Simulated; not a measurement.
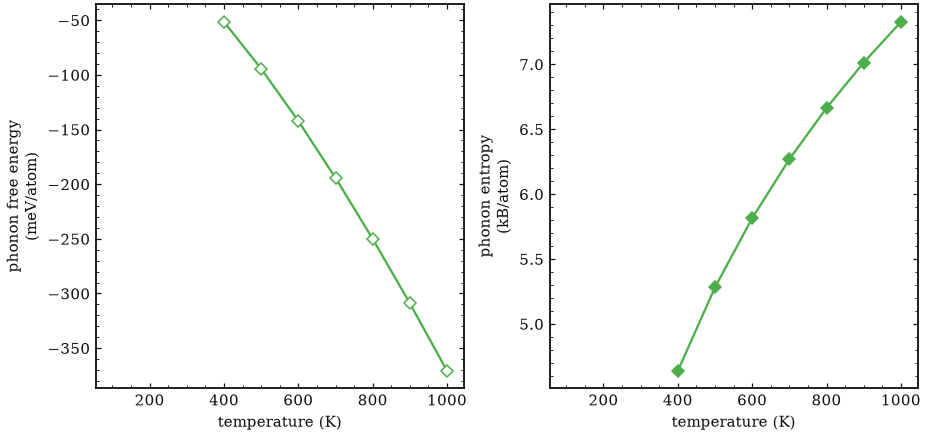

The picture above shows the phonon free energy and phonon entropy against temperature for ThCu₂P₂, space group P-3m1 (No. 164).

Cell as given: a = 3.963 Å, b = 3.963 Å, c = 6.423 Å, α = 90.00°, β = 90.00°, γ = 120.00°; 5 atoms.

How it was computed, with an electronic-structure code: plane-wave density functional theory, PAW datasets, Gaussian smearing 0.15 eV: harmonic lattice thermodynamics at fixed volume from displacements in the supercell given; kB is Boltzmann's constant. Level: PBEsol, no spin polarisation.

```
            setting      value
            PAW set     soft_2
        wave cutoff     420 eV
       symmetry use   detected
k mesh of unit cell    10×10×6
          supercell  (2, 2, 1)
```

The points at temperature 100 K, 200 K and 300 K are left out of the plot. What values does the calculation give there?

| temperature (K) | phonon free energy (meV/atom) | phonon entropy (kB/atom) |
| --- | --- | --- |
| 100 | 31 | 1.259 |
| 200 | 14 | 2.755 |
| 300 | −15 | 3.829 |

Note: a metal or a gap under 0.1 eV, low and unstable modes depend on mesh and smearing.

The PBEsol phonon run behind this needed 7.7 min of wall time on 4 threads of Arm Neoverse V2, with a peak memory of 2.6 GiB. Launch command: `dft run input.yaml --threads 4 --pin off --max-ram 8192MiB --backend cpu --events-out ev --progress --plain --runs-dir out`. The host was shared with other jobs. The program was a development build.
